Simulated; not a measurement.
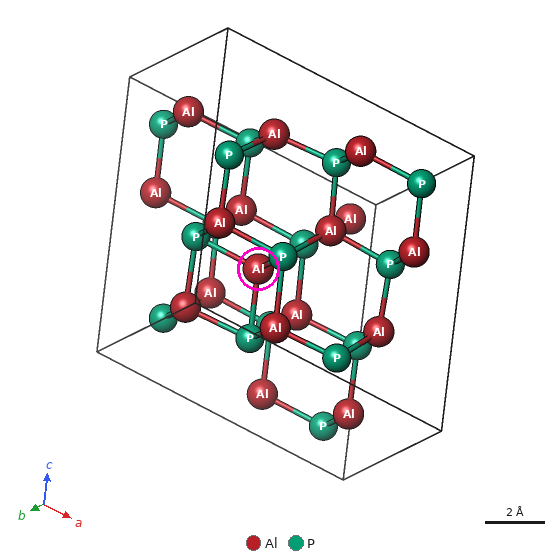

This ball-and-stick model is shown from a general direction. The supercell is drawn as a box. The host is AlP, in a cell of 32 sites, and the cell carries a charge of +1. A ring marks the defect's site.

Identify the point defect.

Answer. An interstitial aluminium atom. It is bonded to four P in a tetrahedral arrangement at about 2.4 Å.

The atoms were relaxed in the host's cell with the program, DFT PBE, scalar-relativistic, plane waves, PAW.

Time and hardware: the PBE relaxation behind this took 34 s on 4 threads of Intel Xeon Platinum 8259CL (Skylake/Cascade Lake). Shared machine; development build.
